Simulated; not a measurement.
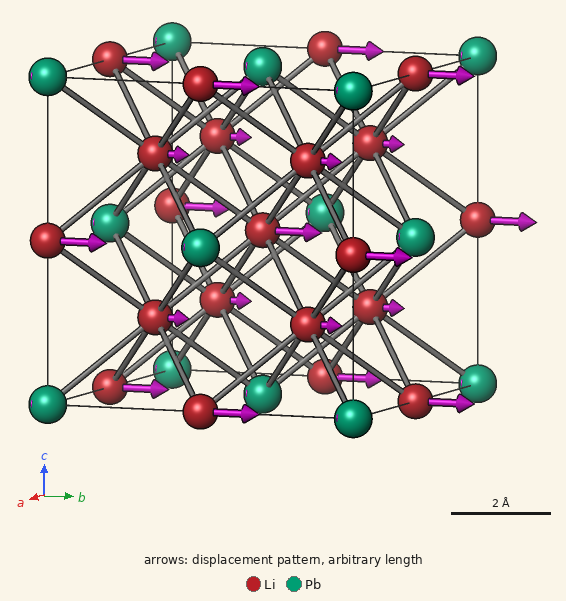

Lattice vibrations of a crystal of Li3Pb at 1.02 times its rest volume, space group Fm-3m (No. 225), at the zone centre. The optical levels lie at 193 (×3), 294 (×3), 334 (×3) cm⁻¹. One mode is drawn. The purple arrows give the relative displacements of the atoms. Style: ball-and-stick. Shown: the conventional cell (4 times the calculation's cell), slightly off an axis. Lengths and directions refer to the drawn axes.

These are results of DFT PBEsol, scalar-relativistic, plane waves, PAW, not measurements. Settings: plane-wave cutoff 420 eV; k-point mesh 12 × 12 × 12; occupations fermi dirac; smearing width 0.15 eV; no spin polarisation.

The frequencies depend somewhat on the k-mesh and the smearing.

Which of these frequencies is the drawn mode's?

Answer. The level at 193 cm⁻¹. This is the T₁u mode (triply degenerate; one member of the set is drawn), the lowest optical level, infrared-active by symmetry. The Li (4b) and Li (8c) sublattices move against the Pb sublattice, along b; the kinetic energy is shared as Li 92 %, Pb 8 %. In this calculation the crystal has no gap, so free carriers would screen its infrared response.

Timing: the PBEsol phonon run behind this took 60 s (wall time) on one thread of Arm Neoverse V2, with a peak memory of 0.88 GiB. Command: `dft run input.yaml --threads 1 --pin off --max-ram 3072MiB --backend cpu --events-out ev --progress --plain --runs-dir out`. The host was shared, so the time is rough. The program was a development build.
